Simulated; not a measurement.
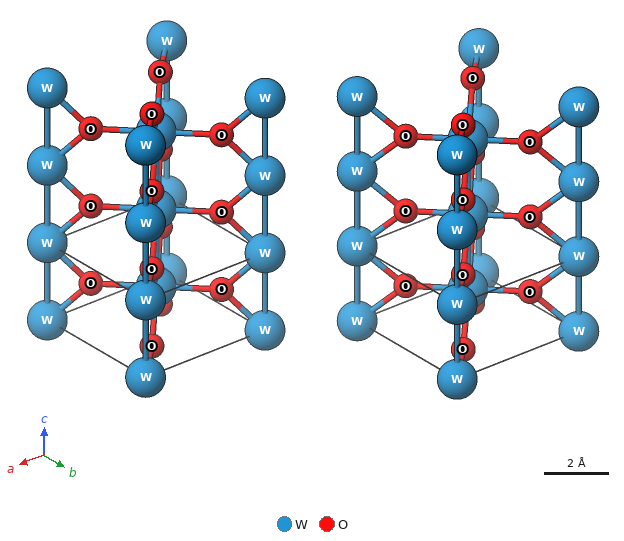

Two geometries of a crystal of WO₂ (set up in P4_2/mnm) (coarse preliminary run), drawn at one scale. One is the start of a relaxation, the other its converged end. Style: ball-and-stick. Shown: the cell of the calculation, repeated 1 × 1 × 3 with one cell outlined, from a free direction.

These are results of DFT PBEsol, scalar-relativistic, plane waves, PAW, not measurements. Set-up: plane-wave cutoff 420 eV; k-point mesh 4 × 4 × 8; occupations gaussian; smearing width 0.1 eV; no spin polarisation; cell and atoms relaxed; force threshold 0.05 eV/Å; at most 80 steps.

**Which geometry has the lower energy?**

The right one is the relaxed one. The largest moves relative to the cell, 0.14 Å, are those of O atoms. W stays in place. Cell: a = b 4.860 → 4.949 Å (+1.8 %), c 2.770 → 2.678 Å (−3.3 %). Volume +0.3 %. Among the contacts that change: O–W 2.062 → 1.964 Å, W–W 2.770 → 2.678 Å, O–W 1.951 → 2.038 Å. Bond angles that change, for instance: W–O–W 90.4° → 82.2°, W–O–W 134.8° → 138.9°. The space group stays P4_2/mnm (No. 136). After 3 accepted moves (4 points after the start) the energy has fallen by 0.945 eV per cell of the calculation. The largest force component goes from 2.4 to 0.027 eV/Å. Pressure: 12.03 GPa at the start and 0.32 GPa at the end. At 1 point the geometry stayed and the basis and grid were re-selected for the new cell (energy shift of 3.8 meV per cell of the calculation at most each time).

A run of the PBEsol cell relaxation behind this (6 atoms in its input) took 1.9 s of wall time on 4 threads of AMD EPYC 9R45 (Zen 5), with a peak memory of 0.48 GiB. The command was `dft run input.yaml --threads 4 --pin off --max-ram 10240MiB --backend cpu --events-out ev --progress --plain --runs-dir out`. The host was shared, and the program was a development build.
